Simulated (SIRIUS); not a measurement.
# A series of single points on LiO

System: LiO (Pm-3m, 2 atoms in the cell).
Method: Kohn-Sham DFT of a periodic cell, PBEsol, dojo-sr-pbesol-0.4.1-standard, no spin polarisation (SIRIUS 7.10.0).

The 7 runs differ only in the geometry, by an even scaling of the cell at fixed fractional positions. The structure derives from a Materials Project entry.

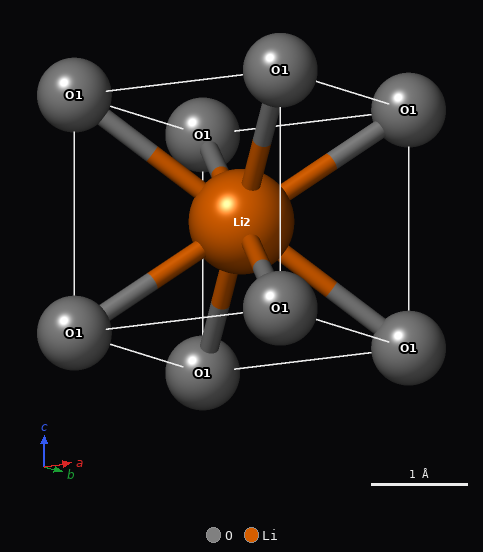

Figure 1. The structure of run 4 (ball-and-stick view of the cell of the calculation, seen at an oblique angle; atoms are numbered from 1 in the order of the input). An atom can appear more than once, as a periodic image.

## Input of run 4
```
{
  "control": {
    "processing_unit": "cpu",
    "verbosity": 2,
    "num_bands_to_print": 11,
    "print_forces": true,
    "print_stress": true
  },
  "parameters": {
    "electronic_structure_method": "pseudopotential",
    "xc_functionals": ["XC_GGA_X_PBE_SOL", "XC_GGA_C_PBE_SOL"],
    "gk_cutoff": 9.2,
    "pw_cutoff": 18.4,
    "ngridk": [10, 10, 10],
    "shiftk": [0, 0, 0],
    "smearing": "fermi_dirac",
    "smearing_width": 0.0018374661,
    "num_bands": 11,
    "num_mag_dims": 0,
    "num_dft_iter": 100,
    "energy_tol": 1e-08,
    "density_tol": 1e-06
  },
  "iterative_solver": {
    "type": "davidson",
    "min_tolerance": 1e-09,
    "tolerance_scale": [0.1, 0.25]
  },
  "mixer": {
    "type": "anderson",
    "beta": 0.7,
    "max_history": 8
  },
  "settings": {
    "tol_ne": 1e-10,
    "pseudo_grid_cutoff": 6.5
  },
  "unit_cell": {
    "lattice_vectors": [
      [4.796353561161, 0.0, 0.0],
      [0.0, 4.796353561161, 0.0],
      [0.0, 0.0, 4.796353561161]
    ],
    "atom_coordinate_units": "lattice",
    "atom_types": ["O", "Li"],
    "atom_files": {
      "Li": "Li.json",
      "O": "O.json"
    },
    "atoms": {
      "O": [
        [0.0, 0.0, 0.0]
      ],
      "Li": [
        [0.5, 0.5, 0.5]
      ]
    }
  }
}
```

Command:
```bash
upf_to_json Li.upf
upf_to_json O.upf
OMP_NUM_THREADS=1 sirius.scf --input=sirius.json --output=out.json --task=0
```

Run 6 differs from it as follows:
```diff
-      [4.796353561161, 0.0, 0.0],
-      [0.0, 4.796353561161, 0.0],
-      [0.0, 0.0, 4.796353561161]
+      [4.859470714568, 0.0, 0.0],
+      [0.0, 4.859470714568, 0.0],
+      [0.0, 0.0, 4.859470714568]
```

## Results, with one run withheld

```tsv
run	volume per atom (Å³)	free energy per atom, from the lowest run given (meV)	pressure (GPa)
1	7.685	0.00	−3.66
2	7.848	4.56	−5.32
3	8.012	10.72	−6.80
4	8.175	18.31	−8.12
5	8.339	27.17	−9.29
6	8.502	?	?
7	8.666	48.13	−11.25
```

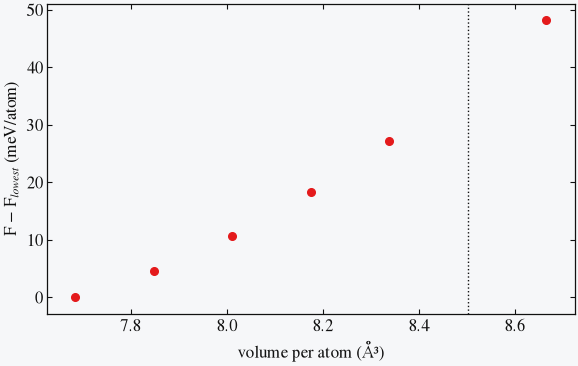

Figure 2. Free energy per atom of the runs given; the dotted line marks run 6.

What should run 6 give?

A cubic polynomial in V^(−2/3) (the Birch–Murnaghan form), fitted to the 6 runs given, misses them by at most 0.01 meV per atom. With x = V^(−2/3) − 0.24773 Å⁻², it reads F = 15.132 − 2321.2 x + 71439 x² + 41844 x³ (meV per atom). At run 6 it gives 37.12 meV per atom, and the run itself gives 37.15. The slope of the fit gives a pressure −dF/dV of −10.28 GPa there, and the run prints −10.33 GPa. The fit has no minimum inside this range.

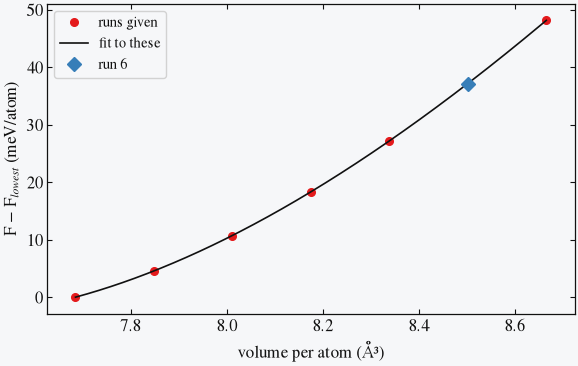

Figure 3. The fit and the withheld run.

## Some lines of the output (run 6)
```
[...]
[find] Total energy                   :     -23.62755225 (Ha),     -47.25510451 (Ry)
[find] Free energy (E-TS)             :     -23.62809837 (Ha),     -47.25619673 (Ry)
[find] Efermi                         :       0.11037165
[find] Total energy                   :     -23.62755302 (Ha),     -47.25510604 (Ry)
[find] Free energy (E-TS)             :     -23.62809878 (Ha),     -47.25619755 (Ry)
[find] Efermi                         :       0.11056110
[find] Total energy                   :     -23.62755299 (Ha),     -47.25510598 (Ry)
[find] Free energy (E-TS)             :     -23.62809879 (Ha),     -47.25619758 (Ry)
[find] Efermi                         :       0.11054097
[find] Efermi                         :       0.11054123
[find] Total energy                   :     -23.62755299 (Ha),     -47.25510597 (Ry)
[find] Efermi                         :       0.11053990
[find] Efermi                         :       0.11053968
[find] Efermi                         :       0.11053957
```

Notes: The cell holds an odd number of electrons but the run has no spin polarisation.

Cost: 7 timed runs behind this (PBEsol single point; inputs of 2 atoms) took 11 to 13 s of wall time each (median 11 s), on one thread of Arm Neoverse V2. The hosts were shared with other jobs, which can slow a run.
